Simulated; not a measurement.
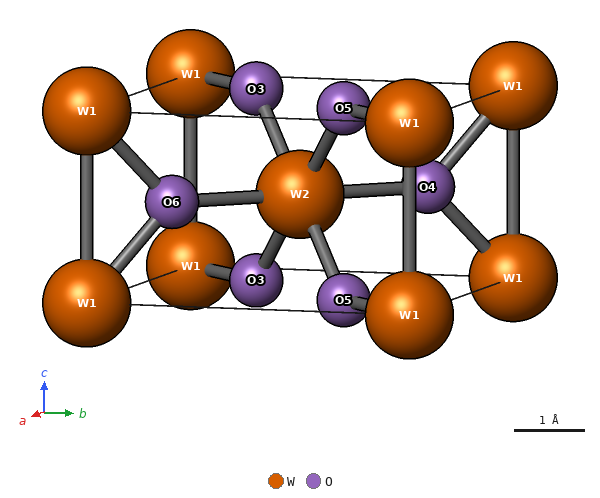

The structure as given in the input (ball-and-stick view of the cell of the calculation, seen slightly off an axis; atoms are numbered from 1 in the order of the input). An atom can appear more than once, as a periodic image.

WO2: single-point calculation (part 1 of 2)

WO2 (P4₂/mnm, 6 atoms in the cell), computed with DFT PBE+U, scalar-relativistic, plane waves, PAW, Ueff = 1 eV on W atom 1 d; Ueff = 1 eV on W atom 2 d, spin-polarised.

The structure derives from an entry of the Crystallography Open Database. It belongs to a series of runs on one base structure; here: natural orbitals of the symmetric run, filled by rank. Figures and captions count atoms from 1; the log counts them from 0 in places.

## Input
```yaml
crystal:
  lattice:
    - [4.8600002, 0.0, 0.0]
    - [0.0, 4.8600002, 0.0]
    - [0.0, 0.0, 2.77000011]
  atoms:
    - { symbol: W, position: [0.0, 0.0, 0.0], spin: 2.0 }
    - { symbol: W, position: [0.5, 0.5, 0.5], spin: -2.0 }
    - { symbol: O, position: [0.3, 0.3, 0.0] }
    - { symbol: O, position: [0.2, 0.8, 0.5] }
    - { symbol: O, position: [0.7, 0.7, 0.0] }
    - { symbol: O, position: [0.8, 0.2, 0.5] }
basis:
  ecutwfc: 420
  ecutrho_ratio: 4
kpoints:
  mp_grid: { grid: [4, 4, 7] }
hamiltonian:
  xc: pbe
  hubbard:
    sites:
      - { site: 0, l: d, u_eff: 1.0, starting_ns: [{ spin: up, occupation_matrix: s0up }, { spin: down, occupation_matrix: s0down }] }
      - { site: 1, l: d, u_eff: 1.0, starting_ns: [{ spin: up, occupation_matrix: s1up }, { spin: down, occupation_matrix: s1down }] }
    occupation_matrices:
      s0up:
        matrix:
          - [0.68809, 0.0, 0.0, 0.0, 0.43398]
          - [0.0, 0.02, 0.0, 0.0, 0.0]
          - [0.0, 0.0, 0.02, 0.0, 0.0]
          - [0.0, 0.0, 0.0, 0.97, 0.0]
          - [0.43398, 0.0, 0.0, 0.0, 0.30191]
      s0down:
        matrix:
          - [0.02, 0.0, 0.0, 0.0, 0.0]
          - [0.0, 0.02, 0.0, 0.0, 0.0]
          - [0.0, 0.0, 0.02, 0.0, 0.0]
          - [0.0, 0.0, 0.0, 0.02, 0.0]
          - [0.0, 0.0, 0.0, 0.0, 0.02]
      s1up:
        matrix:
          - [0.02, 0.0, 0.0, 0.0, 0.0]
          - [0.0, 0.02, 0.0, 0.0, 0.0]
          - [0.0, 0.0, 0.02, 0.0, 0.0]
          - [0.0, 0.0, 0.0, 0.02, 0.0]
          - [0.0, 0.0, 0.0, 0.0, 0.02]
      s1down:
        matrix:
          - [0.68809, 0.0, 0.0, 0.0, -0.43398]
          - [0.0, 0.02, 0.0, 0.0, 0.0]
          - [0.0, 0.0, 0.02, 0.0, 0.0]
          - [0.0, 0.0, 0.0, 0.97, 0.0]
          - [-0.43398, 0.0, 0.0, 0.0, 0.30191]
    ns_hold: { iters: 10 }
scf:
  occupations: { method: gaussian, width: 0.05 }
  lower_state_search: "off"
  max_iter: 150
output:
  forces: true
  stress: true
  eigenvalues: true
  populations: true
  hubbard: { sites: [{ site: 0, l: d }, { site: 1, l: d }] }
  write_density: true
  write_potential: true
  elf: true
  volumetric_format: npy
magnetization:
  spin_polarized: true
```

Launched with:
```bash
dft run input.yaml --threads 4 --pin off --max-ram 6144MiB --backend cpu --events-out ev --progress --plain --runs-dir out
```

## Output
```
W: projections on atomic orbitals take those of the free atom [Kr 4d10 4f14] 5s2 5p6 5d4 6s2, of charge +0.00 (hamiltonian.pseudopotentials.projection_atoms); the dataset's partial waves leave at most 6.5e-5 of an orbital's norm unspanned inside its sphere
O: projections on atomic orbitals take those of the free atom [He] 2s2 2p4, of charge +0.00 (hamiltonian.pseudopotentials.projection_atoms); the dataset's partial waves leave at most 1.9e-8 of an orbital's norm unspanned inside its sphere
Engine: dft, aarch64-unknown-linux-gnu
Pseudopotentials: kind: paw
Pseudopotential: W, paw, valence charge 14, recommended cutoff 420 eV (normal), W.paw
Pseudopotential: O, paw, valence charge 6, recommended cutoff 420 eV (normal), O.paw
Functional definition: PBE
  parameter kappa = 0.804
  parameter beta = 0.06672455060314922
  exchange = pbe_x(kappa = kappa, mu = beta*pi^2/3)
  correlation = pbe_c(beta = beta)
Crystal: 6 atoms, lattice volume = 65.426 Å³
Basis set: ecut = 420 eV, 1293 PW (Γ), exchange–correlation on 72×72×40 points (8 copies of the dense FFT grid, shifted against one another)
Bands: 34, of which v1, the nominal top of the filled ones, is band 26 counted from 1 (25 counted from 0)
Symmetry: 8 space group operations
Space group: Cmmm (ITA 65), of the structure as read, at distance tolerance 4.0e-5 Å
Magnetic group: BNS 136.498 (UNI 1158), of the structure as read, at distance tolerance 4.0e-5 Å
k-points: 28 of 112
Non-local potential: W, projectors of the file, l = 0: 3, l = 1: 2, l = 2: 2, l = 3: 1
Non-local potential: O, projectors of the file, l = 0: 2, l = 1: 2, l = 2: 1
PAW form: soft (Blöchl's): semilocal exchange-correlation on the pseudo side does not see the compensation charge
PAW one-centre angular grid: W, 590 points (default); XC on 64 Gauss nodes
PAW one-centre angular grid: O, 110 points (default); XC on 64 Gauss nodes
Initial density: superposition of atomic densities (chi_scale 0.1, normalization cell, long waves kept (reshape's long-wave potential 0.00 eV rms))
Starting moments: Σ|m| = 4 μB on 2 of 6 sites
Starting magnetic order: altermagnet, d-wave, planar spin-momentum locking; spin-degenerate planes through Γ normal to [0 1 0], [1 0 0] of the run's lattice
Initial wavefunctions: pseudopotential atomic-orbital guess
Functional: x = pbe(κ = 0.804, μ = 0.2195149727645171), c = pbe(β = 0.06672455060314922)
SCF iter   1: F=—  HF=-23037.942313 eV  |F-HF|=—  |Δ(HF+E_count)|=         —  Δρ=8.41e-2 (↑8.41e-2 ↓8.41e-2)  dr2=1.09e1  dr2_m=1.66e0  M=-0.000 μB ∫|m|=1.732 μB  β_m=0.30  ethr=3.10e-3  ⟨swp⟩=6.0  Hψ=8062  notcnv=0  defer=5
preconditioner: auto → Kerker (q_TF=auto, 2.626 Å⁻¹)  [metal: Δε(μ)=0.036 eV  Ē_g=13.844 eV  σ=0.050 eV  W_gap=0.36  n_scr=22 (ndim 8)  ℏωp=27.5 eV  f_vac=0.000  D(μ)=4.14/eV (n_scr^D=38)]
spin=Collinear: Kerker preconditioning applied to the charge; magnetization (m = ρ↑ − ρ↓) channel mixes plain (no charge-response kernel on spin).
SCF iter   2: F=—  HF=-23036.008602 eV  |F-HF|=—  |Δ(HF+E_count)|=    1.93e0  Δρ=5.00e-2 (↑5.00e-2 ↓5.00e-2)  dr2=2.65e0  dr2_m=8.71e-1  M=-0.000 μB ∫|m|=1.605 μB  β_m=0.30  ethr=3.10e-3  ⟨swp⟩=2.1  Hψ=3574  notcnv=0  defer=146
SCF iter   3: F=—  HF=-23035.603787 eV  |F-HF|=—  |Δ(HF+E_count)|=   4.05e-1  Δρ=3.29e-2 (↑3.29e-2 ↓3.29e-2)  dr2=3.20e-1  dr2_m=4.78e-1  M=-0.000 μB ∫|m|=1.444 μB  β_m=0.30  ethr=3.10e-3  ⟨swp⟩=2.1  Hψ=3192  notcnv=0  defer=150
SCF iter   4: F=—  HF=-23035.674776 eV  |F-HF|=—  |Δ(HF+E_count)|=   7.10e-2  Δρ=2.11e-2 (↑2.11e-2 ↓2.11e-2)  dr2=6.77e-2  dr2_m=2.51e-1  M=0.000 μB ∫|m|=1.405 μB  β_m=0.30  ethr=6.15e-4  ⟨swp⟩=2.8  Hψ=3348  notcnv=0  defer=150
SCF iter   5: F=—  HF=-23035.710759 eV  |F-HF|=—  |Δ(HF+E_count)|=   3.60e-2  Δρ=1.55e-2 (↑1.55e-2 ↓1.55e-2)  dr2=2.02e-2  dr2_m=1.40e-1  M=-0.000 μB ∫|m|=1.329 μB  β_m=0.30  ethr=1.30e-4  ⟨swp⟩=2.0  Hψ=3020  notcnv=0  defer=150
SCF iter   6: F=—  HF=-23035.738722 eV  |F-HF|=—  |Δ(HF+E_count)|=   2.80e-2  Δρ=1.14e-2 (↑1.14e-2 ↓1.14e-2)  dr2=2.68e-3  dr2_m=7.69e-2  M=0.000 μB ∫|m|=1.284 μB  β_m=0.30  ethr=3.89e-5  ⟨swp⟩=2.0  Hψ=3404  notcnv=0  defer=150
SCF iter   7: F=—  HF=-23035.751245 eV  |F-HF|=—  |Δ(HF+E_count)|=   1.25e-2  Δρ=8.39e-3 (↑8.39e-3 ↓8.39e-3)  dr2=9.90e-4  dr2_m=4.19e-2  M=0.000 μB ∫|m|=1.252 μB  β_m=0.30  ethr=5.15e-6  ⟨swp⟩=2.4  Hψ=3170  notcnv=0  defer=150
Mixer restart at iter 7: flushing history
spin-set hold released at iteration 7 (site moments contracting): the magnetisation degrees of freedom join the quasi-Newton model from the next iteration; the mixer history was flushed
SCF iter   8: F=—  HF=-23035.758618 eV  |F-HF|=—  |Δ(HF+E_count)|=   7.37e-3  Δρ=6.21e-3 (↑6.21e-3 ↓6.21e-3)  dr2=6.12e-4  dr2_m=2.30e-2  M=0.000 μB ∫|m|=1.227 μB  β_m=0.65  ethr=1.90e-6  ⟨swp⟩=2.0  Hψ=2468  notcnv=0  defer=150
SCF iter   9: F=—  HF=-23035.768826 eV  |F-HF|=—  |Δ(HF+E_count)|=   1.02e-2  Δρ=5.40e-4 (↑5.40e-4 ↓5.40e-4)  dr2=1.40e-4  dr2_m=1.39e-4  M=-0.000 μB ∫|m|=1.144 μB  β_m=0.82  ethr=1.18e-6  ⟨swp⟩=2.7  Hψ=3551  notcnv=0  defer=150
SCF iter  10: F=—  HF=-23035.769093 eV  |F-HF|=—  |Δ(HF+E_count)|=   2.67e-4  Δρ=2.62e-4 (↑2.61e-4 ↓2.62e-4)  dr2=4.97e-5  dr2_m=2.78e-5  M=0.000 μB ∫|m|=1.130 μB  β_m=0.91  ethr=2.69e-7  ⟨swp⟩=2.0  Hψ=3086  notcnv=0  defer=150
SCF iter  11: F=—  HF=-23035.769171 eV  |F-HF|=—  |Δ(HF+E_count)|=   7.78e-5  Δρ=1.39e-4 (↑1.39e-4 ↓1.38e-4)  dr2=2.70e-5  dr2_m=4.69e-6  M=-0.000 μB ∫|m|=1.120 μB  β_m=0.91  ethr=9.56e-8  ⟨swp⟩=2.0  Hψ=3122  notcnv=0  defer=150
Mixer restart at iter 11: flushing history
SCF iter  12: F=—  HF=-23035.778545 eV  |F-HF|=—  |Δ(HF+E_count)|=         —  Δρ=2.10e-4 (↑2.10e-4 ↓2.09e-4)  dr2=8.13e-5  dr2_m=4.06e-6  M=-0.000 μB ∫|m|=1.119 μB  β_m=0.91  ethr=5.20e-8  ⟨swp⟩=2.2  Hψ=2665  notcnv=0  defer=150
SCF iter  13: F=—  HF=-23037.086459 eV  |F-HF|=—  |Δ(HF+E_count)|=    1.31e0  Δρ=6.60e-3 (↑6.60e-3 ↓6.60e-3)  dr2=3.30e-2  dr2_m=1.32e-2  M=0.000 μB ∫|m|=0.931 μB  β_m=0.39  ethr=5.20e-8  ⟨swp⟩=4.5  Hψ=5578  notcnv=0  defer=150
SCF iter  14: F=—  HF=-23037.118341 eV  |F-HF|=—  |Δ(HF+E_count)|=   3.19e-2  Δρ=4.66e-3 (↑4.66e-3 ↓4.66e-3)  dr2=1.06e-2  dr2_m=7.64e-3  M=-0.000 μB ∫|m|=0.884 μB  β_m=0.91  ethr=5.20e-8  ⟨swp⟩=4.1  Hψ=6146  notcnv=0  defer=150
SCF iter  15: F=—  HF=-23037.147763 eV  |F-HF|=—  |Δ(HF+E_count)|=   2.94e-2  Δρ=2.29e-3 (↑2.29e-3 ↓2.29e-3)  dr2=8.79e-3  dr2_m=5.98e-4  M=0.000 μB ∫|m|=0.784 μB  β_m=0.85  ethr=5.20e-8  ⟨swp⟩=4.2  Hψ=5731  notcnv=0  defer=154
SCF iter  16: F=—  HF=-23037.147003 eV  |F-HF|=—  |Δ(HF+E_count)|=   7.60e-4  Δρ=5.93e-4 (↑5.93e-4 ↓5.93e-4)  dr2=9.57e-5  dr2_m=1.64e-4  M=0.000 μB ∫|m|=0.748 μB  β_m=0.92  ethr=5.20e-8  ⟨swp⟩=4.4  Hψ=5214  notcnv=0  defer=154
SCF iter  17: F=—  HF=-23037.147489 eV  |F-HF|=—  |Δ(HF+E_count)|=   4.87e-4  Δρ=2.74e-4 (↑2.74e-4 ↓2.74e-4)  dr2=9.20e-6  dr2_m=3.95e-5  M=-0.000 μB ∫|m|=0.716 μB  β_m=0.96  ethr=5.20e-8  ⟨swp⟩=3.1  Hψ=3850  notcnv=0  defer=150
SCF iter  18: F=—  HF=-23037.147585 eV  |F-HF|=—  |Δ(HF+E_count)|=   9.55e-5  Δρ=1.05e-4 (↑1.04e-4 ↓1.05e-4)  dr2=2.80e-6  dr2_m=5.50e-6  M=0.000 μB ∫|m|=0.701 μB  β_m=0.98  ethr=1.77e-8  ⟨swp⟩=2.1  Hψ=3228  notcnv=0  defer=150
SCF iter  19: F=—  HF=-23037.147603 eV  |F-HF|=—  |Δ(HF+E_count)|=   1.84e-5  Δρ=1.50e-5 (↑1.50e-5 ↓1.44e-5)  dr2=2.86e-7  dr2_m=6.02e-8  M=-0.000 μB ∫|m|=0.691 μB  β_m=0.99  ethr=5.38e-9  ⟨swp⟩=2.6  Hψ=3313  notcnv=0  defer=150
iter 20 did not close the SCF: its close was put off for a magnetic moment that had not settled (scf_convergence_deferred on its scf_iter line)
SCF iter  20: F=-23037.147604 eV  HF=-23037.147604 eV  |F-HF|=9.79e-9  |Δ(HF+E_count)|=   3.29e-7  Δρ=3.99e-6 (↑3.23e-6 ↓3.99e-6)  dr2=2.83e-8  dr2_m=2.96e-9  M=0.000 μB ∫|m|=0.690 μB  β_m=1.00  ethr=1.92e-10  ⟨swp⟩=13.6  Hψ=14438  notcnv=0
SCF iter  21: F=-23037.147604 eV  HF=-23037.147604 eV  |F-HF|=5.10e-9  |Δ(HF+E_count)|=   1.78e-8  Δρ=1.88e-6 (↑1.88e-6 ↓1.74e-6)  dr2=1.25e-8  dr2_m=1.55e-10  M=-0.000 μB ∫|m|=0.690 μB  ethr=5.44e-11  ⟨swp⟩=6.0  Hψ=10960  notcnv=0
WARN: hamiltonian.hubbard: on 4 of 4 specified blocks the occupation matrix of this SCF's result fails the test of the specified filling. At site 0 ↑ (sites count from 0 in the list of atoms of the cell that this SCF solves) the least filled combination of the orbitals specified full has occupation 0.533, and the fullest combination of the orbitals specified empty has occupation 0.523; the filling counts as kept where the first is at least 0.75 and exceeds the second by more than 0.25. The same holds at site 0 ↓, site 1 ↑, site 1 ↓. The state of this SCF's result may not hold the specified filling, though these bounds can also misjudge a state that does. This warning does not say which state is lower in energy, or whether the specified filling is a self-consistent state at all; see hamiltonian.hubbard.sites[].starting_ns, Limitations, and scf.initial_density.shell_occupations in the input reference
SCF 1 converged in 21 iterations: F = -23037.147604 eV  dr2 = 1.25e-8
  greatest PAW one-centre occupation: 1.000 electrons in one spin orbital (limit 2), on the W atom at site 1 (counted from 0), in its partial waves of l = 0
```

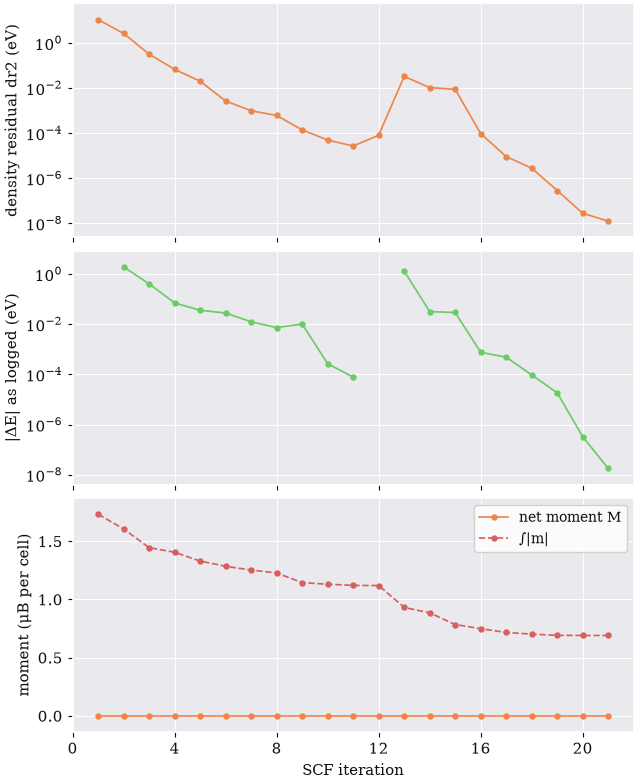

Convergence of the self-consistent field: density residual dr2, size of the energy change and magnetic moment against the SCF iteration. The residual falls unevenly and jumps up by a factor of two or more 2 times on the way down. The net moment stays at 0.0 μB per cell.

The run behind this (6 atoms in its input) took 6.4 s of wall time on 4 threads of Arm Neoverse V1, with a peak memory of 0.48 GiB. The host was shared, and the program was a development build.
